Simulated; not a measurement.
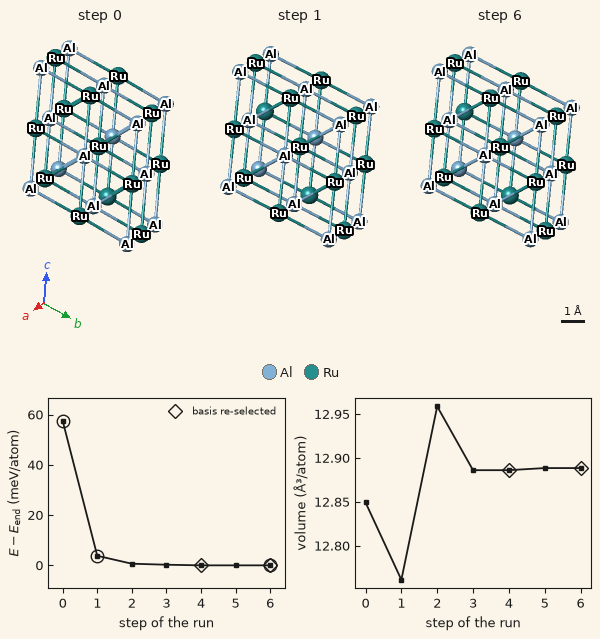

Frames of a relaxation of crystalline AlRu (set up in P1), marked on the history of the run. A ball-and-stick model of the cell of the calculation, seen slightly off an axis.

Case: cell sheared at random, sigma 0.06, atoms nudged by 0.01 Å; relaxed back.

All numbers below come from an electronic-structure code, DFT LDA, scalar-relativistic, plane waves, PAW. Set-up: plane-wave cutoff 420 eV; k-point mesh 8 × 8 × 8; occupations gaussian; smearing width 0.15 eV; no spin polarisation; cell and atoms relaxed; force threshold 0.01 eV/Å; at most 80 steps.

What happens along the run?

Answer. The atom that moves furthest relative to the cell is a Ru atom (0.026 Å along [−2 2 1]). Largest moves by element: Ru 0.026 Å, Al 0.020 Å. The volume changes by +0.3 %, with a 5.100 → 5.116 Å (+0.3 %), b 4.954 → 5.116 Å (+3.3 %), c 5.393 → 5.117 Å (−5.1 %), α 112.2° → 109.5°, β 110.8° → 109.5°, γ 106.9° → 109.5°. Some distances before and after: Al–Ru 2.716 → 2.558 Å, Al–Ru 2.694 → 2.558 Å, Al–Ru 2.449 → 2.558 Å, Ru–Ru 2.857 → 2.954 Å. Within 0.06 Å the space group is P-1 at the start and Pm-3m at the end; at a tighter tolerance it can be lower. After 4 accepted moves (6 points after the start) the energy has fallen by 57.5 meV per atom. The largest force component goes from 0.43 to under 0.0001 eV/Å. Pressure: 2.38 GPa at the start and 0.00 GPa at the end. The SCF was repeated twice at an unchanged geometry on a basis and grid sized afresh for the cell, which shifted the energy by 0.2 meV per atom at most. Energy changes below include the shifts from bases selected anew. From step 0 to 1: a Ru atom moves most (0.02 Å), volume −0.7 %, energy −53.7 meV per atom. From step 1 to 6: volume +1.0 %, energy −3.8 meV per atom.

Time and hardware: the LDA cell relaxation behind this (8 atoms in its input) took 5.5 min of wall time on 2 threads of Intel Xeon Platinum 8259CL (Skylake/Cascade Lake), with a peak memory of 1.1 GiB. Command: `dft run input.yaml --threads 2 --pin off --max-ram 5120MiB --backend cpu --events-out ev --progress --plain --runs-dir out`. The host was shared with other jobs. The program was a development build.
